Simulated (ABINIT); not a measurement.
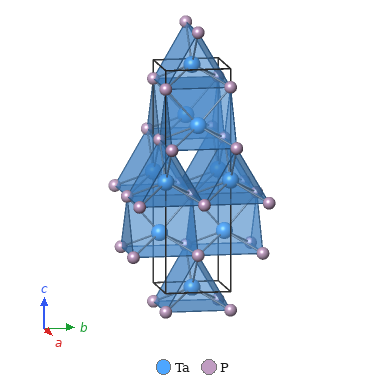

System: TaP, space group I4_1md (No. 109). The picture shows the conventional cell.

Starting cell:
```
Ta P
1.0
    -1.66250    1.66250    5.70070
     1.66250   -1.66250    5.70070
     1.66250    1.66250   -5.70070
Ta P
2 2
Direct
  0.74958 0.74958 0.00000
  0.49958 0.99958 0.50000
  0.16642 0.16642 0.00000
  0.91642 0.41642 0.50000
```

Calculation (ABINIT 10.8.3): plane-wave DFT, no spin polarisation; energies at scaled volumes of the given cell, shape and fractions fixed, counted from the fit's minimum, third-order Birch-Murnaghan fit. Level: PBE.

k mesh 11×11×11; occupations Fermi–Dirac; smearing width 0.05 eV; potentials JTH PAW PBE v2.0; wave cutoff 544.2 eV; program settings ecut fine grid 1088.46 eV.

Predict the energy and pressure against volume. The volume takes the values 14.81, 15.13, 15.44, 15.76, 16.07, 16.39, 16.70 Å³/atom.

A third-order Birch–Murnaghan fit gives V0 = 15.89 Å³/atom, B0 = 207 GPa and B′ = 4.2. The energy is 53.99 meV/atom at volume 14.81 Å³/atom and 24.28 meV/atom at 16.70 Å³/atom; the lowest computed point is at volume 15.76 Å³/atom (0.78 meV/atom), and no other minimum shows. The pressure falls from 16.63 GPa at volume 14.81 Å³/atom to −9.48 GPa at 16.70 Å³/atom, and changes sign near 15.88 Å³/atom.

```
volume (Å³/atom)  energy (meV/atom)  pressure (GPa)
           14.81              53.99           16.63
           15.13              26.19           11.07
           15.44               8.80            6.06
           15.76               0.78            1.54
           16.07               1.24           -2.53
           16.39               9.33           -6.19
           16.70              24.28           -9.48
```

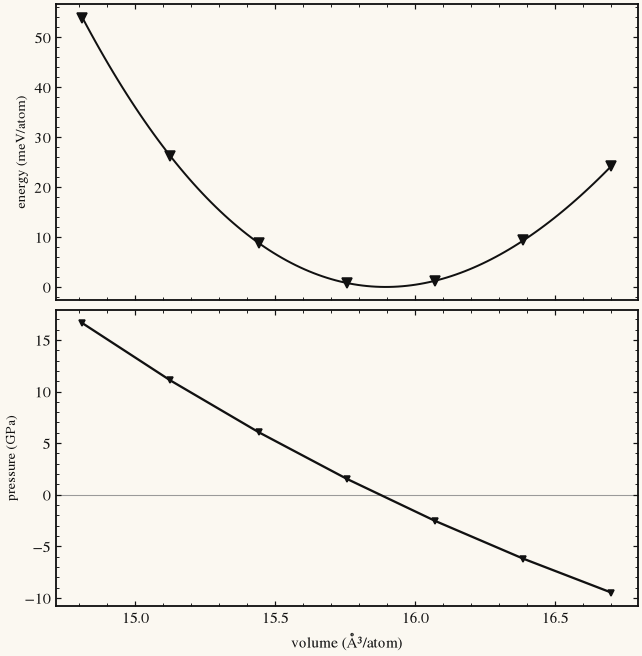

Note: pressures at fixed basis lie under the slope of the energies; shape and atomic fractions are frozen while scaling, which makes layered, chain and framework solids too stiff.

Cost: the PBE equation of state behind this (4 atoms in its input) took 33 min (wall time) on one thread of Arm Neoverse V2. Command: `abinit run.abi > log 2>&1`. The host was shared with other jobs.
